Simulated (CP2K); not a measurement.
## Energy of Be along an even scaling of the cell

System: Be (2 atoms in the cell).
Method: Kohn-Sham DFT of a periodic cell, PBE, GTH-PBE with UZH-TZVP basis, no spin polarisation (CP2K 2026.2).

The 6 runs differ only in the geometry, by an even scaling of the cell at fixed fractional positions. The structure derives from an entry of the Crystallography Open Database.

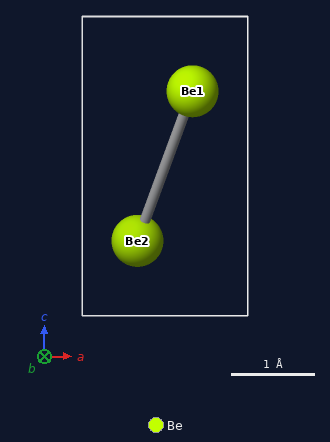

Figure 1. The structure of run 4 (ball-and-stick view of the cell of the calculation, along the b axis; atoms are numbered from 1 in the order of the input). An atom can appear more than once, as a periodic image.

## Input of run 4
```
&GLOBAL
  PROJECT be_eos
  RUN_TYPE ENERGY_FORCE
  PRINT_LEVEL LOW
&END GLOBAL
&FORCE_EVAL
  METHOD QS
  STRESS_TENSOR ANALYTICAL
  &DFT
    BASIS_SET_FILE_NAME BASIS_MOLOPT_UZH
    POTENTIAL_FILE_NAME POTENTIAL_UZH
    WFN_RESTART_FILE_NAME previous-RESTART.kp
    &MGRID
      CUTOFF 850
      REL_CUTOFF 60
      NGRIDS 4
    &END MGRID
    &QS
      METHOD GPW
      EPS_DEFAULT 1.0E-9
    &END QS
    &KPOINTS
      SCHEME MONKHORST-PACK 13 13 8
      GAMMA_CENTERED T
      SYMMETRY T
      SYMMETRY_BACKEND SPGLIB
    &END KPOINTS
    &SCF
      SCF_GUESS RESTART
      EPS_SCF 1.0E-6
      MAX_SCF 100
      ADDED_MOS 10
      CHOLESKY OFF
      EPS_EIGVAL 1.0E-7
      &DIAGONALIZATION ON
        ALGORITHM STANDARD
      &END DIAGONALIZATION
      &MIXING ON
        METHOD BROYDEN_MIXING
        ALPHA 0.4
        BETA 1.5
        NBUFFER 8
      &END MIXING
      &SMEAR ON
        METHOD FERMI_DIRAC
        ELECTRONIC_TEMPERATURE [K] 580.226
      &END SMEAR
    &END SCF
    &XC
      &XC_FUNCTIONAL PBE
      &END XC_FUNCTIONAL
    &END XC
    &PRINT
      &KPOINTS ON
      &END KPOINTS
      &MULLIKEN ON
      &END MULLIKEN
      &MO ON
        ENERGIES T
        OCCUPATION_NUMBERS T
        &EACH
          QS_SCF 0
        &END EACH
        ADD_LAST NUMERIC
      &END MO
    &END PRINT
  &END DFT
  &SUBSYS
    &CELL
      A 2.3004348782 0.0000000000 0.0000000000
      B -1.1502174391 1.9922350443 0.0000000000
      C 0.0000000000 0.0000000000 3.6079371156
      PERIODIC XYZ
    &END CELL
    &COORD
      Be  1.1502174392 0.6640783480 2.7059528367
      Be  -0.0000000001 1.3281566963 0.9019842789
    &END COORD
    &KIND Be
      BASIS_SET TZVP-MOLOPT-PBE-GTH-q4
      POTENTIAL GTH-PBE-q4
    &END KIND
    &PRINT
      &ATOMIC_COORDINATES ON
      &END ATOMIC_COORDINATES
      &CELL ON
      &END CELL
      &SYMMETRY ON
      &END SYMMETRY
    &END PRINT
  &END SUBSYS
  &PRINT
    &FORCES ON
    &END FORCES
    &STRESS_TENSOR ON
    &END STRESS_TENSOR
  &END PRINT
&END FORCE_EVAL
```

Command:
```bash
OMP_NUM_THREADS=1 cp2k.psmp -i be_eos.inp -o be_eos.out
```

Lattice vectors (Å) and fractional positions of run 4:
```
   2.300435    0.000000    0.000000
  -1.150217    1.992235    0.000000
   0.000000    0.000000    3.607937
Be  0.666667  0.333333  0.750000
Be  0.333333  0.666667  0.250000
```

Run 5 differs from it as follows:
```diff
-      A 2.3004348782 0.0000000000 0.0000000000
-      B -1.1502174391 1.9922350443 0.0000000000
-      C 0.0000000000 0.0000000000 3.6079371156
+      A 2.3153731856 0.0000000000 0.0000000000
+      B -1.1576865928 2.0051719980 0.0000000000
+      C 0.0000000000 0.0000000000 3.6313659352
-      Be  1.1502174392 0.6640783480 2.7059528367
-      Be  -0.0000000001 1.3281566963 0.9019842789
+      Be  1.1576865929 0.6683906659 2.7235244514
+      Be  -0.0000000001 1.3367813321 0.9078414838
```

## Results, with one run withheld

```csv
run,volume per atom (Å³),"free energy per atom, from the lowest run given (meV)",pressure (GPa)
1,7.619,6.06,5.87
2,7.781,1.62,2.95
3,7.943,0.00,0.29
4,8.268,4.29,−4.39
5,8.430,?,?
6,8.592,17.31,−8.32
```

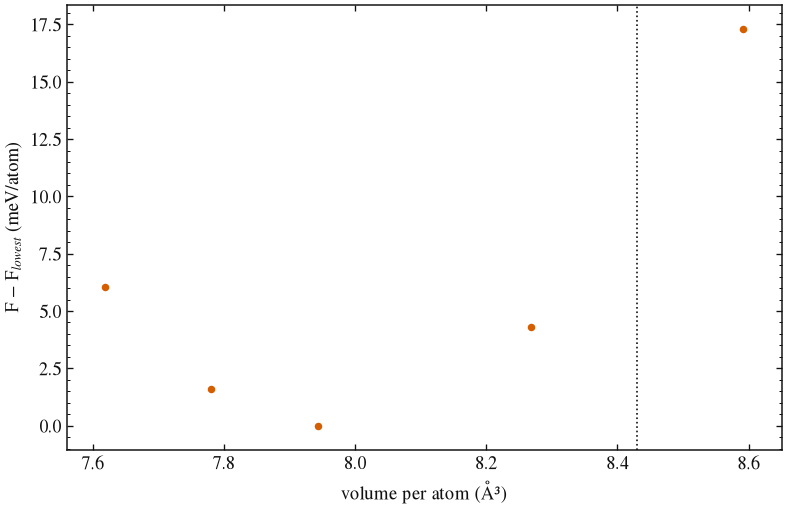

Figure 2. Free energy per atom of the runs given; the dotted line marks run 5.

What should run 5 give?

A cubic polynomial in V^(−2/3) (the Birch–Murnaghan form), fitted to the 5 runs given, misses them by under 0.01 meV per atom. With x = V^(−2/3) − 0.24942 Å⁻², it reads F = 0.18573 − 303.39 x + 1.1098e+05 x² − 1.8524e+05 x³ (meV per atom). At run 5 it gives 9.80 meV per atom, and the run itself gives 9.80. The slope of the fit gives a pressure −dF/dV of −6.47 GPa there, and the run prints −6.44 GPa. The fit has its minimum at 7.962 Å³ per atom, where V d²F/dV² gives 124 GPa. Cell shape and fractional positions are held, so this is the stiffness under even scaling; the relaxed bulk modulus wasn't computed.

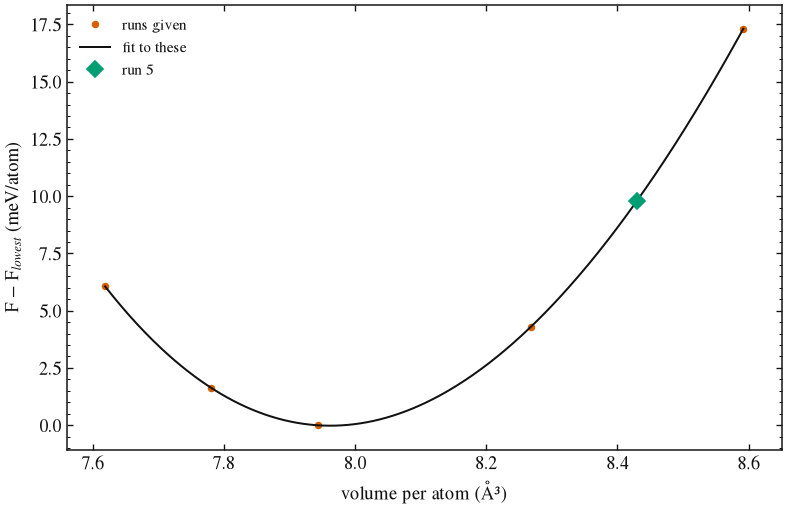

Figure 3. The fit and the withheld run.

## Some lines of the output (run 5)
```
[...]
  Total energy:                                               -29.32201591350886
  Total energy (extrapolated to T->0):                        -29.32199254307502
 MO| E(Fermi):            0.263423 a.u.          7.168092 eV
 MO| Band gap:            0.180114 a.u.          4.901150 eV
 MO| Band gap:            0.208153 a.u.          5.664128 eV
 MO| Band gap:            0.246474 a.u.          6.706906 eV
 MO| Band gap:            0.266587 a.u.          7.254198 eV
 MO| Band gap:            0.182630 a.u.          4.969602 eV
 MO| Band gap:            0.156427 a.u.          4.256609 eV
 MO| Band gap:            0.161026 a.u.          4.381738 eV
 MO| Band gap:            0.199506 a.u.          5.428828 eV
 MO| Band gap:            0.236176 a.u.          6.426674 eV
 MO| Band gap:            0.193389 a.u.          5.262391 eV
 MO| Band gap:            0.162903 a.u.          4.432808 eV
```

Run times: 6 timed runs behind this (PBE single point; inputs of 2 atoms) took 21 to 24 s of wall time each (median 24 s), on one thread of Arm Neoverse V1. The hosts were shared with other jobs.
